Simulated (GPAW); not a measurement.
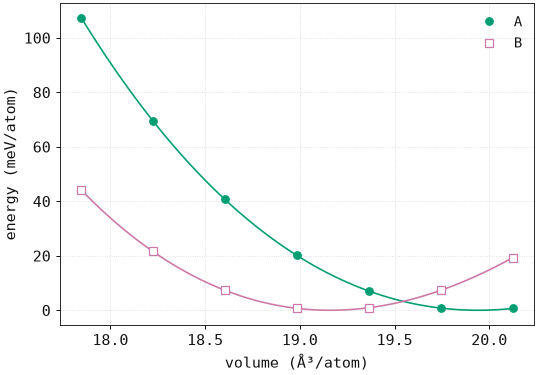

The picture above shows the energy against volume, with one curve for each functional, for TaS₂ (space group P-3m1). The labels are replaced by letters. In alphabetical order the cases are: LDA; vdW-DF-cx.

How it was computed, with GPAW 26.7.0: PAW DFT in plane waves, on a grid or in atomic orbitals, no spin polarisation; energies at scaled volumes of the given cell, shape and fractions fixed, counted from the fit's minimum, third-order Birch-Murnaghan fit. All runs: no spin polarisation.

```csv
setting,value
k mesh,7×7×4
occupations,Fermi–Dirac
smearing width,0.05 eV
wave cutoff,600 eV
```

Q: Which letter stands for which functional?

A: A: vdW-DF-cx; B: LDA.

Keep in mind: the atomic fractions, and in a volume scan the shape, are frozen while scaling, which makes layered, chain and framework solids too stiff.

Cost: of two timed runs behind this (inputs of 3 atoms), the shorter took 2.1 min of wall time and the longer 2.8 min, on one thread of Arm Neoverse V1 or Intel Xeon Platinum 8488C (Sapphire Rapids). The hosts were shared, so the times are rough.
